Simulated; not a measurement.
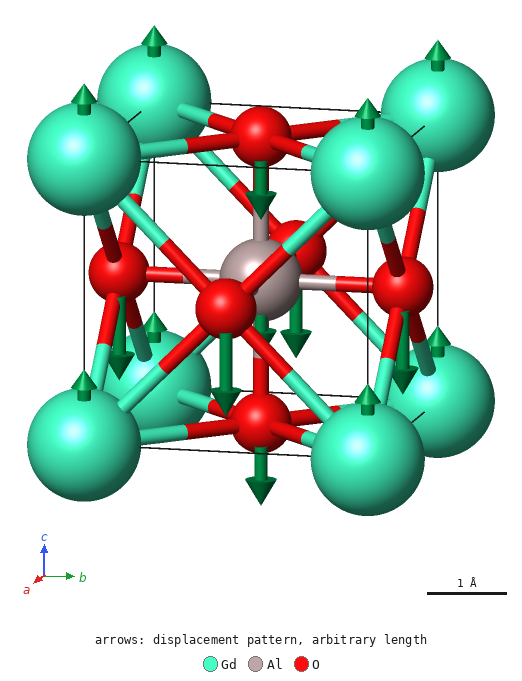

The lowest optical mode of solid GdAlO₃, space group Pm-3m (No. 221), at the zone centre. Displacements are drawn as green arrows; their common scale and sign are arbitrary. Style: ball-and-stick. Shown: the cell of the calculation, slightly off an axis.

The calculation used DFT PBE, scalar-relativistic, plane waves, PAW.

Input
```yaml
crystal:
  lattice:
    - [3.7371349822, 0.0, 0.0]
    - [0.0, 3.7371349822, 0.0]
    - [0.0, 0.0, 3.7371349822]
  atoms:
    - { symbol: Gd, position: [0.0, 0.0, 0.0], spin: 7.57 }
    - { symbol: Al, position: [0.5, 0.5, 0.5] }
    - { symbol: O, position: [0.0, 0.5, 0.5] }
    - { symbol: O, position: [0.5, 0.0, 0.5] }
    - { symbol: O, position: [0.5, 0.5, 0.0] }
basis:
  ecutwfc: 420
kpoints:
  mp_grid: { grid: [8, 8, 8] }
hamiltonian:
  xc: pbe
scf:
  occupations: { method: gaussian, width: 0.02 }
output:
  eigenvalues: true
  populations: true
magnetization:
  spin_polarized: true
phonons:
  method: dfpt
  dielectric: true
  rigid_motions: translations
  eigenvectors: true
  qmesh: [2, 2, 2]
  temperatures: { t_max: 1000, t_step: 100 }
  qpath:
    path:
      - [[0.0, 0.0, 0.0], [0.0, 0.5, 0.0], [0.5, 0.5, 0.0], [0.0, 0.0, 0.0], [0.5, 0.5, 0.5], [0.0, 0.5, 0.0]]
      - [[0.5, 0.5, 0.5], [0.5, 0.5, 0.0]]
    npoints: 8
```

Run as
```bash
dft run input.yaml --threads 1 --pin off --max-ram 2560MiB --backend cpu --events-out ev --progress --plain --runs-dir out
```

Frequencies are those without the non-analytic (LO–TO) term.

Question: Is this crystal at a minimum with respect to the drawn distortion?

Answer: No. This is the T₁u mode (triply degenerate; one member of the set is drawn) at 40i cm⁻¹, the lowest optical level, infrared-active by symmetry. All motion is along c; the kinetic energy is shared as O 58 %, Gd 31 %, Al 11 %. The frequency is imaginary, so the structure is unstable against this distortion. Freezing in the drawn pattern lowers the space group from Pm-3m to P4mm (No. 99). Its infrared intensity is 46 (D/Å)²/amu for the set.

Run time: the PBE phonon run behind this took 6.4 min on one thread of AMD EPYC 9R45 (Zen 5), with a peak memory of 1.7 GiB. The host was shared with other jobs. The program was a development build.
